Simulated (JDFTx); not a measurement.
## Energy of CaF₂ along an even scaling of the cell

System: CaF₂ (3 atoms in the cell).
Method: Kohn-Sham DFT of a periodic cell, PBEsol, PseudoDojo-SR-PBEsol-0.4.1-standard, no spin polarisation (JDFTx 1.7.0 (patched build)).

The 7 runs differ only in the geometry, by an even scaling of the cell at fixed fractional positions. The structure derives from an entry of the Crystallography Open Database.

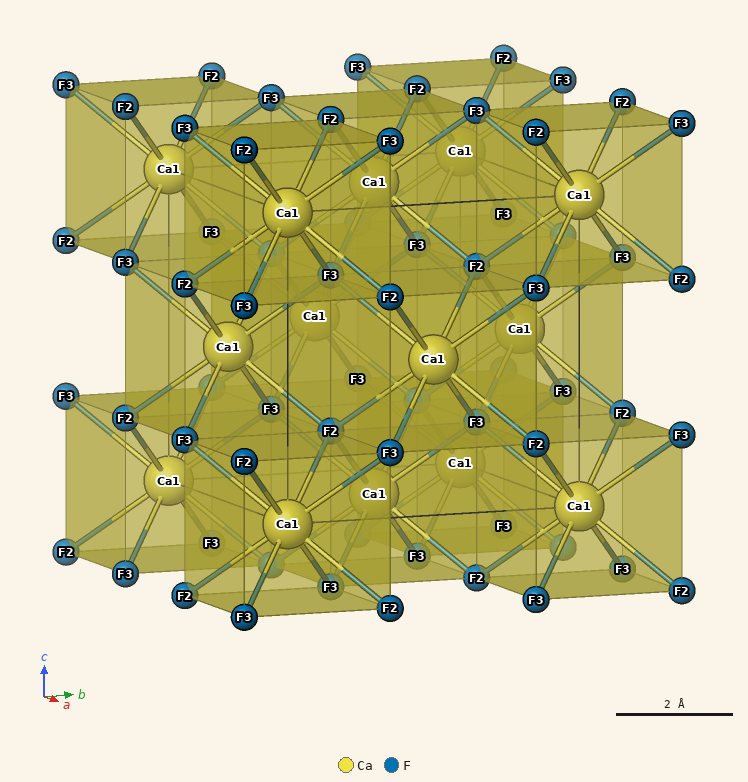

Figure 1. The structure of run 4 (polyhedral view of the cell 4 times as large as that of the calculation, set on its symmetry axes, seen slightly off an axis; polyhedra are completed across the faces of the cell; atoms are numbered from 1 in the order of the input). An atom can appear more than once, as a periodic image.

**Input of run 4**
```
lattice \
    0.0000000000     5.1608420464     5.1608420464 \
    5.1608420464     0.0000000000     5.1608420464 \
    5.1608420464     5.1608420464     0.0000000000
coords-type Lattice
ion Ca     0.0000000000     0.0000000000     0.0000000000 1
ion F      0.7500000000     0.7500000000     0.7500000000 1
ion F      0.2500000000     0.2500000000     0.2500000000 1

ion-species pseudo/Ca.upf
ion-species pseudo/F.upf
elec-cutoff 42 336
elec-ex-corr gga-PBEsol
kpoint-folding 8 8 8
elec-smearing Fermi 0.0018374661
elec-n-bands 18
electronic-SCF nIterations 100 energyDiffThreshold 1e-09
electronic-minimize nIterations 30 energyDiffThreshold 1e-7
forces-output-coords Cartesian

dump-name run.$VAR
dump End Ecomponents EigStats BandEigs Kpoints Forces Stress ElecDensity Dtot KEdensity
```

Command:
```bash
jdftx -c 1 -i CaF2.in -o CaF2.out
```

Lattice vectors (Å) and fractional positions of run 4:
```
   0.000000    2.731000    2.731000
   2.731000    0.000000    2.731000
   2.731000    2.731000    0.000000
Ca  0.000000  0.000000  0.000000
F   0.750000  0.750000  0.750000
F   0.250000  0.250000  0.250000
```

Run 3 differs from it as follows:
```diff
-    0.0000000000     5.1608420464     5.1608420464 \
-    5.1608420464     0.0000000000     5.1608420464 \
-    5.1608420464     5.1608420464     0.0000000000
+    0.0000000000     5.1262044790     5.1262044790 \
+    5.1262044790     0.0000000000     5.1262044790 \
+    5.1262044790     5.1262044790     0.0000000000
```

**Results, with one run withheld**

| run | volume per atom (Å³) | free energy per atom, from the lowest run given (meV) | pressure (GPa) | gap on the mesh (eV) |
| --- | --- | --- | --- | --- |
| 1 | 12.764 | 3.97 | 3.37 | 7.51 |
| 2 | 13.036 | 0.00 | 1.32 | 7.38 |
| 3 | 13.308 | ? | ? | ? |
| 4 | 13.579 | 1.56 | −2.13 | 7.14 |
| 5 | 13.851 | 6.42 | −3.59 | 7.03 |
| 6 | 14.122 | 13.61 | −4.89 | 6.92 |
| 7 | 14.394 | 22.88 | −6.06 | 6.81 |

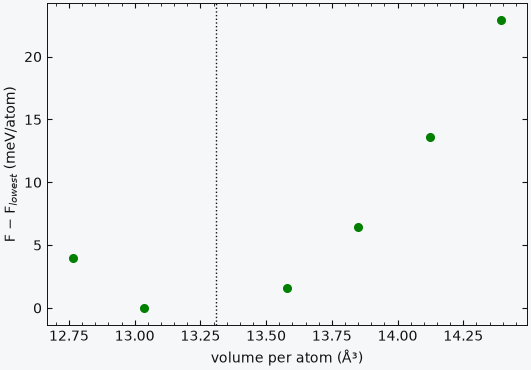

Figure 2. Free energy per atom of the runs given; the dotted line marks run 3.

Fit the runs given and predict run 3.

A cubic polynomial in V^(−2/3) (the Birch–Murnaghan form), fitted to the 6 runs given, misses them by at most 0.01 meV per atom. With x = V^(−2/3) − 0.17548 Å⁻², it reads F = 1.8992 − 1643.1 x + 2.4844e+05 x² + 4.0369e+05 x³ (meV per atom). At run 3 it gives −0.68 meV per atom, and the run itself gives −0.69. The slope of the fit gives a pressure −dF/dV of −0.50 GPa there, and the run prints −0.51 GPa. The fit has its minimum at 13.231 Å³ per atom, where V d²F/dV² gives 86.8 GPa: the bulk modulus at this level, since symmetry fixes the shape and the positions. The gap on the mesh goes, without turning, from 7.51 eV in run 1 to 6.81 eV in run 7; run 3 has 7.26 eV. These are gaps of this functional on this mesh, which can miss the band edges; they aren't the measured gap.

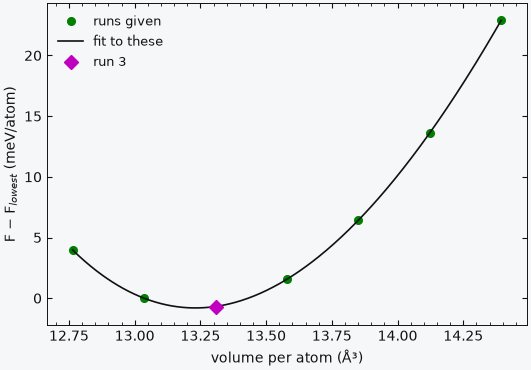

Figure 3. The fit and the withheld run.

**Some lines of the output (run 3)**
```
[...]
unit cell volume = 269.413
     Etot =      -85.0889171121211803
	HOMO-LUMO gap: +0.266821
	Optical gap  : +0.276364 at state 0 ( [ +0.000000 +0.000000 +0.000000 ] spin 0 )
```

Run times: 7 timed runs behind this (PBEsol equation of state; inputs of 3 atoms) needed 2.2 to 2.4 min of wall time each (median 2.3 min), on one thread of Arm Neoverse V2. The hosts were shared, so the times are rough.
